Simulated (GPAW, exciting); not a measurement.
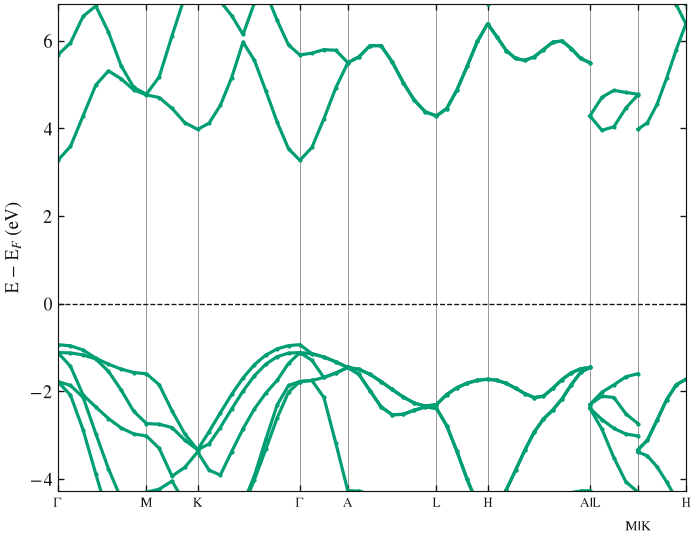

Band structure. Energies are counted from the Fermi level.

### Which system does the plot belong to?
A. CsCl-type TiCo, space group Pm-3m (No. 221), 2 atoms in the cell (cubic a = 2.986 Å); LDA
B. rocksalt LaS, space group Fm-3m (No. 225), 2 atoms in the primitive cell (cubic a = 5.854 Å); PBE+SOC
C. wurtzite AlN, space group P6_3mc, 4 atoms in the cell (a = 3.113 Å, c = 4.981 Å (hexagonal axes)); AM05

C. The material is gapped. The gap along this path is 4.21 eV and direct: both edges lie at Γ. The top valence level at Γ is a single band, not degenerate (spin aside). The next level lies only 0.18 eV lower. The top valence band spans 2.4 eV and the lowest conduction band 3.1 eV. A hexagonal (primitive) lattice: the path Γ–M–K–Γ–A–L–H–A|L–M|K–H runs through the special points of its Brillouin zone.

Computed with GPAW 26.7.0: AM05, PAW data sets generated in the run's folder for this functional, no spin polarisation, no spin-orbit coupling, 7×7×4 k mesh, 800 eV cutoff, Fermi-Dirac smearing of 0.05 eV.

LDA, GGA and most meta-GGA functionals understate gaps.
